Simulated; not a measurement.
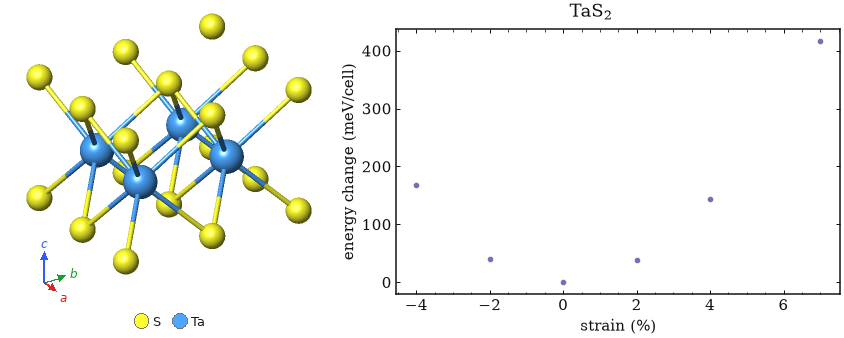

The plot gives the computed energy change against strain for TaS₂ (a slab or sheet, periodic in two directions). The slab (repeated in the plane, vacuum cut away) is drawn beside the plot.

Starting cell:
```xyz
3
Lattice="3.3121 0.0000 0.0000 -1.6561 2.8684 0.0000 0.0000 0.0000 32.2662" Properties=species:S:1:pos:R:3 pbc="T T T"
S     0.0000    0.0000   14.5656
Ta    1.6560    0.9561   16.1331
S     0.0000    0.0000   17.6987
```

Computed with an electronic-structure code: a free-standing sheet under strain in its plane, atoms relaxed at each strain, energy counts from the given unstrained cell, the sheet is isolated along c, plane waves with PAW datasets, Γ-centred k mesh. Level: PBE with D3(BJ), no spin polarisation.

| setting | value |
| --- | --- |
| wave cutoff | 420 eV |
| k mesh | 15×15×1 |
| occupations | Gaussian |
| smearing width | 0.1 eV |
| boundary | isolated |
| strain kind | biaxial |

**Is the starting structure at a minimum along this coordinate?**

Yes: the energy rises on both sides of the starting structure, which is therefore a minimum along this path.

Caveats: no spin polarisation, a magnetic state may lie lower; structure snapped to symmetry; xc potential rough in thin density.

Wall time of the runs with 3 atoms in the input: PBE+D3(BJ) relaxation (5 runs), 34 to 63 s each on one thread (processor not recorded); PBE+D3(BJ) cell relaxation, 46 s on one thread of Intel Xeon Platinum 8488C (Sapphire Rapids). Each time covers all that its run computed. Some hosts were shared, and the program was a development build.
